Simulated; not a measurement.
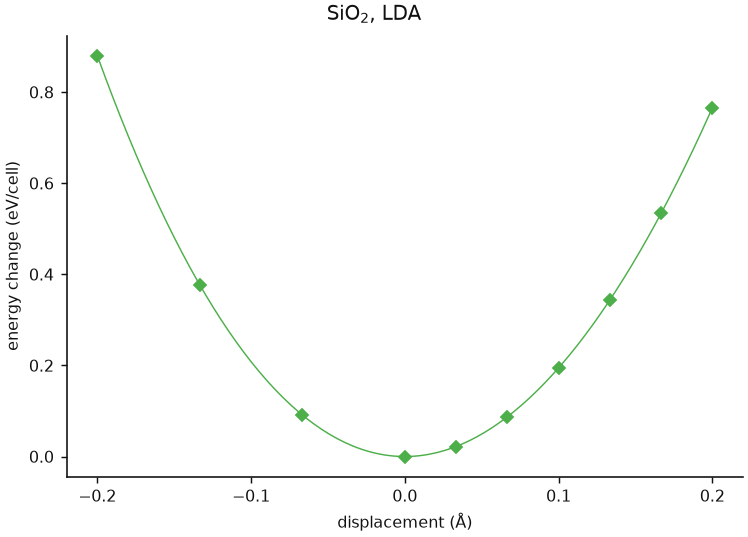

Calculation: one atom of a crystal moved along a line, all else fixed, by plane-wave density functional theory with PAW datasets, free energies less that of the undisturbed cell; scalar-relativistic. Level: LDA, no spin polarisation.

wave cutoff 420 eV; k mesh 6×6×4; occupations Gaussian; smearing width 0.05 eV; k shift (0, 0, 0) (mesh steps); start relaxed; moved atom 4; direction (0.7071, −0.7071, 0) (Cartesian unit vector).

Structure:
```xyz
9
Lattice="5.0387 0.0000 0.0000 -2.5193 4.3636 0.0000 0.0000 0.0000 5.5249" Properties=species:S:1:pos:R:3 pbc="T T T"
Si   -1.2597    2.1818    1.8416
Si    1.2597    2.1818    3.6832
Si    2.5193    0.0000    0.0000
O     0.9488    3.4569    4.6040
O     2.5193    2.5501    2.7624
O     3.4681    0.9068    0.9208
O     1.5706    0.9068    4.6040
O     0.0000    1.8136    2.7624
O    -0.9488    3.4569    0.9208
```

Figure. Energy change against displacement for SiO₂, space group P6_422 (No. 181).

The energy rises on both sides of the starting structure, which is therefore the lowest of these points. The energy change is 0.8802 eV/cell at displacement −0.2000 Å and 0.7653 eV/cell at 0.2000 Å; the lowest computed point is at displacement 0.0000 Å (0.0000 eV/cell), and no other minimum shows. The harmonic force constant k (E = k x²/2 near the start) is 40 eV/Å².

Time and hardware: 10 of the runs behind this (LDA single point; inputs of 9 atoms) took 7.6 to 21 s of wall time each (median 9.4 s), on 2 threads of AMD EPYC (Zen 3) or virtual AMD Turin (Zen 5). Launch command: `dft run input.yaml --threads 2 --pin off --max-ram 5120MiB --backend cpu --events-out ev --progress --plain --runs-dir out`. The hosts were shared, and the program was a development build.
